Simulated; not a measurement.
# Run report: GaN, single-point calculation (part 2 of 2)

Continued. System: GaN (P6₃mc, 36 atoms in the cell). Method: DFT, PBE, plane waves, PAW, no spin polarisation; cutoff 420 eV, 3×3×3 k-mesh, Gaussian smearing of 0.01 eV. The structure derives from a Materials Project entry.

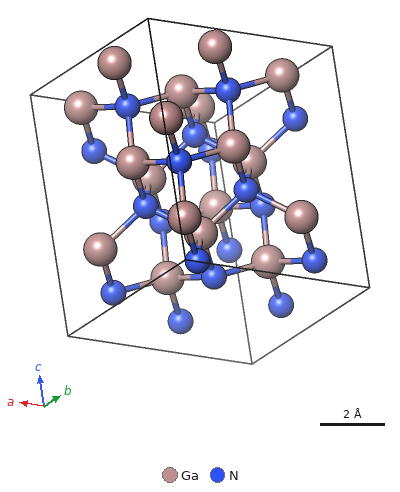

Figure 1. The structure (ball-and-stick view of the cell of the calculation, seen at an oblique angle).

Output, continued:
```
  k-point 0: bands = ["-6.4721", "-5.7061", "-5.7061", "-5.7061", "-5.7061", "-5.7061", "-5.7061", "-5.6705", "-5.5698", "-5.5698", "-5.5698", "-5.5698", "-5.5698", "-5.5698", "-5.5629", "-5.5629", "-5.5628", "-5.5628", "-4.2032", "-4.1894", "-4.1894", "-4.1892", "-4.1892", "-4.1458", "-4.1458", "-4.1458", "-4.1458", "-4.1458", "-4.1458", "-4.1339", "-4.1339", "-4.0971", "-4.0971", "-4.0971", "-4.0971", "-4.0971", "-4.0971", "-4.0904", "-4.0904", "-4.0904", "-4.0904", "-4.0904", "-4.0904", "-4.0254", "-4.0254", "-4.0254", "-4.0254", "-4.0254", "-4.0254", "-4.0012", "-4.0012", "-4.0012", "-4.0012", "-3.9881", "-3.9881", "-3.9842", "-3.9842", "-3.9842", "-3.9842", "-3.9842", "-3.9842", "-3.9738", "-3.9738", "-3.9737", "-3.9737", "-3.9608", "-3.9608", "-3.9485", "-3.9485", "-3.9485", "-3.9485", "-3.9485", "-3.9485", "-3.9311", "-3.9311", "-3.9072", "-3.9072", "-3.9072", "-3.9072", "-3.9072", "-3.9072", "-3.8892", "-3.8892", "-3.8764", "-3.8764", "-3.8764", "-3.8764", "-3.8764", "-3.8764", "-3.8714", "-3.8714", "-3.2950", "-3.2950", "-3.2950", "-3.2950", "-3.2950", "-3.2950", "-2.6168", "-2.6117", "-2.6117", "-2.6117", "-2.6117", "-2.6117", "-2.6117", "-2.1928", "-2.1928", "-2.1927", "-2.1927", "2.4007", "3.5349", "3.5349", "3.5349", "3.5349", "3.5349", "3.5349", "4.0088", "4.0088", "4.0088", "4.0088", "4.1776", "4.1776", "4.3985", "4.3985", "4.3985", "4.3985", "4.3985", "4.3985", "6.1861", "6.1861", "6.1861", "6.1861", "6.1861", "6.1861", "6.3926", "6.3926", "6.3926", "6.3926", "6.6380", "6.6380", "7.3235", "7.3235", "7.3235", "7.3235", "7.3235", "7.3235", "7.9948", "7.9948", "7.9948", "7.9948", "7.9948", "7.9948", "8.0985", "8.0985", "8.0985", "8.0985", "8.0985", "8.0985", "8.2656", "8.2656", "9.2250", "9.2613", "9.2613", "10.9715", "13.3284"]
  k-point 1: bands = ["-6.3292", "-5.9954", "-5.6873", "-5.6873", "-5.6726", "-5.6726", "-5.6530", "-5.6286", "-5.6286", "-5.6142", "-5.6142", "-5.6112", "-5.5787", "-5.5512", "-5.5367", "-5.5367", "-5.5350", "-5.5350", "-4.1878", "-4.1725", "-4.1702", "-4.1702", "-4.1565", "-4.1482", "-4.1416", "-4.1357", "-4.1357", "-4.1334", "-4.1304", "-4.1232", "-4.1232", "-4.1212", "-4.1149", "-4.1144", "-4.1144", "-4.1096", "-4.1096", "-4.1018", "-4.0883", "-4.0883", "-4.0717", "-4.0717", "-4.0683", "-4.0665", "-4.0665", "-4.0563", "-4.0563", "-4.0506", "-4.0213", "-4.0115", "-4.0115", "-4.0045", "-3.9985", "-3.9985", "-3.9889", "-3.9889", "-3.9869", "-3.9869", "-3.9858", "-3.9858", "-3.9822", "-3.9822", "-3.9794", "-3.9794", "-3.9641", "-3.9590", "-3.9579", "-3.9515", "-3.9515", "-3.9475", "-3.9413", "-3.9408", "-3.9408", "-3.9252", "-3.9075", "-3.9075", "-3.9012", "-3.9012", "-3.8948", "-3.8948", "-3.8946", "-3.8946", "-3.8913", "-3.8862", "-3.8862", "-3.8774", "-3.8749", "-3.8749", "-3.8731", "-3.8724", "-3.8710", "-3.8385", "-3.2856", "-3.2856", "-3.0387", "-3.0387", "-3.0330", "-3.0330", "-2.6823", "-2.6525", "-2.6282", "-2.5924", "-2.5924", "-2.4915", "-2.1902", "-2.1902", "-2.0296", "-2.0296", "2.7751", "2.8691", "3.0855", "3.1724", "3.1724", "3.4172", "3.4172", "3.5955", "4.0602", "4.0602", "4.1571", "4.1571", "4.2374", "4.2374", "4.5932", "4.5932", "4.9965", "4.9965", "5.6936", "5.6936", "5.9321", "5.9321", "5.9648", "6.4224", "6.4757", "6.4757", "6.9305", "6.9305", "6.9761", "6.9761", "7.1297", "7.2292", "7.2292", "7.2878", "7.3152", "7.3152", "7.4521", "7.5642", "7.5642", "7.5726", "7.6152", "7.6396", "7.6691", "7.6691", "7.7768", "7.7768", "7.9639", "7.9639", "8.0578", "8.0662", "8.5198", "8.6873", "9.0229", "9.1178", "12.0860", "13.3340"]
  k-point 2: bands = ["-6.2393", "-5.8846", "-5.8846", "-5.7931", "-5.7057", "-5.6819", "-5.6818", "-5.5937", "-5.5937", "-5.5896", "-5.5896", "-5.5627", "-5.5627", "-5.5592", "-5.5592", "-5.5319", "-5.5295", "-5.5295", "-4.1804", "-4.1697", "-4.1507", "-4.1507", "-4.1444", "-4.1391", "-4.1379", "-4.1379", "-4.1342", "-4.1309", "-4.1309", "-4.1294", "-4.1294", "-4.1264", "-4.1225", "-4.1167", "-4.1144", "-4.1144", "-4.1102", "-4.1079", "-4.0954", "-4.0812", "-4.0812", "-4.0634", "-4.0634", "-4.0630", "-4.0630", "-4.0390", "-4.0390", "-4.0367", "-4.0367", "-4.0357", "-4.0357", "-4.0316", "-4.0138", "-3.9957", "-3.9957", "-3.9905", "-3.9894", "-3.9894", "-3.9772", "-3.9693", "-3.9693", "-3.9643", "-3.9633", "-3.9633", "-3.9556", "-3.9556", "-3.9498", "-3.9498", "-3.9477", "-3.9465", "-3.9407", "-3.9407", "-3.9350", "-3.9265", "-3.9265", "-3.9138", "-3.9034", "-3.9034", "-3.8988", "-3.8984", "-3.8974", "-3.8974", "-3.8877", "-3.8877", "-3.8840", "-3.8832", "-3.8832", "-3.8793", "-3.8793", "-3.8770", "-3.8514", "-3.6609", "-3.6609", "-3.5632", "-3.3179", "-2.9455", "-2.8674", "-2.7732", "-2.7732", "-2.5841", "-2.5841", "-2.5502", "-2.5502", "-2.2278", "-2.2278", "-2.1342", "-2.0884", "-2.0884", "2.9534", "3.2520", "3.2520", "3.2871", "3.2871", "3.3262", "3.4612", "3.4612", "3.5203", "3.5203", "3.8108", "3.8108", "4.0692", "4.7098", "5.0836", "5.0836", "5.1879", "5.1879", "5.2545", "5.2998", "5.7006", "5.7006", "6.4328", "6.4328", "6.6667", "6.6667", "6.7080", "6.7397", "6.7397", "6.9209", "6.9209", "7.0180", "7.0180", "7.0606", "7.3399", "7.3399", "7.4281", "7.4364", "7.5546", "7.5546", "7.6283", "7.6514", "7.7871", "7.7871", "8.0217", "8.1494", "8.2582", "8.2678", "8.2876", "8.2876", "8.4009", "8.4009", "8.8257", "9.0131", "12.5693", "13.9284"]
  k-point 5: bands = ["-6.0653", "-5.9631", "-5.8338", "-5.8322", "-5.8322", "-5.7042", "-5.7042", "-5.6535", "-5.5951", "-5.5708", "-5.5708", "-5.5437", "-5.5437", "-5.5365", "-5.5365", "-5.5316", "-5.5293", "-5.5293", "-4.1637", "-4.1588", "-4.1558", "-4.1534", "-4.1506", "-4.1450", "-4.1432", "-4.1432", "-4.1397", "-4.1343", "-4.1343", "-4.1257", "-4.1257", "-4.1154", "-4.1154", "-4.1020", "-4.1020", "-4.1017", "-4.0924", "-4.0924", "-4.0912", "-4.0760", "-4.0760", "-4.0716", "-4.0716", "-4.0624", "-4.0599", "-4.0457", "-4.0457", "-4.0392", "-4.0392", "-4.0315", "-4.0315", "-4.0030", "-4.0020", "-3.9976", "-3.9976", "-3.9846", "-3.9846", "-3.9805", "-3.9805", "-3.9803", "-3.9757", "-3.9697", "-3.9673", "-3.9673", "-3.9567", "-3.9567", "-3.9506", "-3.9506", "-3.9502", "-3.9502", "-3.9495", "-3.9396", "-3.9180", "-3.9175", "-3.9175", "-3.9165", "-3.9006", "-3.9004", "-3.9004", "-3.8992", "-3.8992", "-3.8953", "-3.8953", "-3.8875", "-3.8849", "-3.8849", "-3.8829", "-3.8672", "-3.8672", "-3.8659", "-3.8579", "-3.8097", "-3.5994", "-3.5927", "-3.5927", "-3.0956", "-3.0956", "-2.8205", "-2.4540", "-2.4540", "-2.4189", "-2.3890", "-2.3890", "-2.2831", "-2.2831", "-2.2206", "-2.0564", "-2.0564", "2.8252", "3.1493", "3.1493", "3.1873", "3.2778", "3.2778", "3.2830", "3.2830", "3.6513", "3.6513", "3.7611", "4.3858", "4.3858", "4.9735", "5.2377", "5.2377", "5.2396", "5.2396", "5.6020", "5.6020", "5.7878", "5.7878", "5.8230", "5.8402", "5.8769", "5.9717", "5.9717", "6.3203", "6.3203", "6.6572", "6.8345", "6.9723", "6.9723", "7.5322", "7.5785", "7.5785", "7.6797", "7.7038", "7.7038", "7.8632", "7.8632", "7.9343", "7.9343", "8.0164", "8.1007", "8.1132", "8.1132", "8.2902", "8.3891", "8.3891", "8.4710", "8.6664", "8.6877", "8.8201", "13.1543", "13.5731"]
```

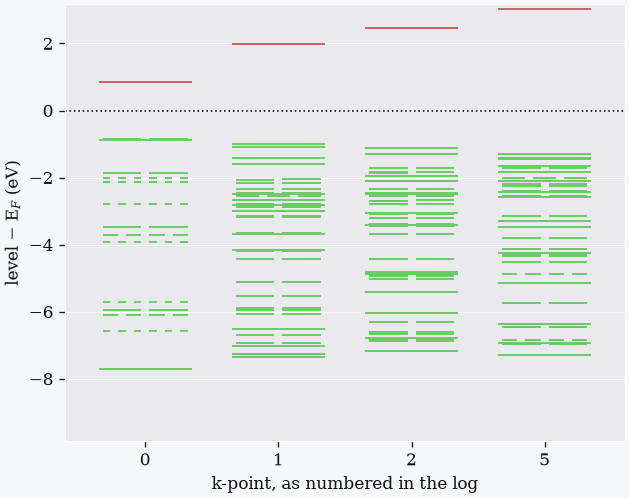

Figure 2. Kohn–Sham levels near the Fermi level (dotted) at the few k-points that the log prints; levels within 0.02 eV of each other stand side by side. Among these points the highest filled and lowest empty levels are 1.71 eV apart, which is the gap on the mesh.

Key numbers:

| quantity | value |
| --- | --- |
| outcome | converged |
| space group (tolerance 0.01 Å) | P6₃mc (186) |
| electrons treated | 324 |
| free energy | −75022.5334 eV |
| Fermi energy | 10.116 eV |
| gap on the k-point mesh | 1.71 eV |
| pressure | −0.01 GPa |
| largest force (length of the vector) | under 0.001 eV/Å |
| wall time | 15 s (CPU time 55 s) |
| peak memory | 1.7 GiB |

Notes:

Settings noted for this run: scf.n_extra_bands set to 2.

Hardware: 4 threads of Intel Xeon at 2.7 GHz. The host was shared with other jobs. The program was a development build.
